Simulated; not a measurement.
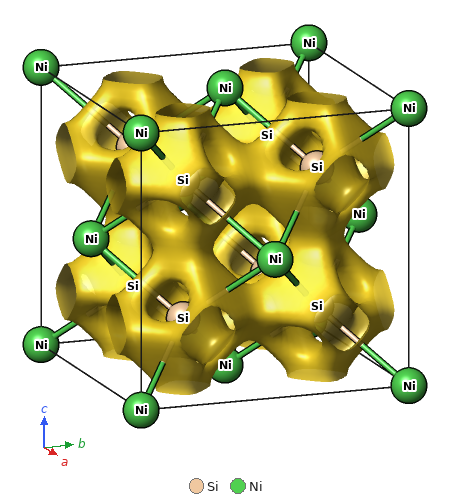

*Si2Ni. Isosurface of the electron localisation function at 0.55 (yellow), seen slightly off an axis. Only the valence region is drawn (cores and ρ < 0.01 e/Å³ removed). Sticks mark near contacts.*

Space group Fm-3m; a cell that goes back to a database of computed crystals (as listed there, or changed since), not necessarily the ambient phase; computed pressure about 25 GPa in this cell; computed without spin polarisation.

Level of theory: DFT PBEsol, scalar-relativistic, plane waves, PAW.

```
Si Ni
1.0
     5.18004    0.00000    0.00000
     0.00000    5.18004    0.00000
     0.00000    0.00000    5.18004
Si Ni
8 4
Direct
  0.25000 0.25000 0.25000
  0.75000 0.75000 0.25000
  0.75000 0.25000 0.75000
  0.25000 0.75000 0.75000
  0.75000 0.25000 0.25000
  0.25000 0.75000 0.25000
  0.25000 0.25000 0.75000
  0.75000 0.75000 0.75000
  0.00000 0.00000 0.00000
  0.50000 0.50000 0.00000
  0.50000 0.00000 0.50000
  0.00000 0.50000 0.50000
```

Question: Describe the localisation domains.

Answer: The surface consists of one network that runs through the whole crystal, counted in one cell of 12 atoms. Any copies at cell faces, edges or corners count once. Profiles from the grid: Si–Ni (2.24 Å): the ELF peaks at about 0.75 in the valence shell of Si, 0.8 Å from its nucleus, and is about 0.50 at the midpoint.

Timing: the run behind this (3 atoms in its input) took 15 s of wall time on one thread of Arm Neoverse V1, with a peak memory of 0.36 GiB. Launch command: `dft run input.yaml --threads 1 --pin off --max-ram 2560MiB --backend cpu --events-out ev --progress --plain --runs-dir out`. The host was shared, and the program was a development build.
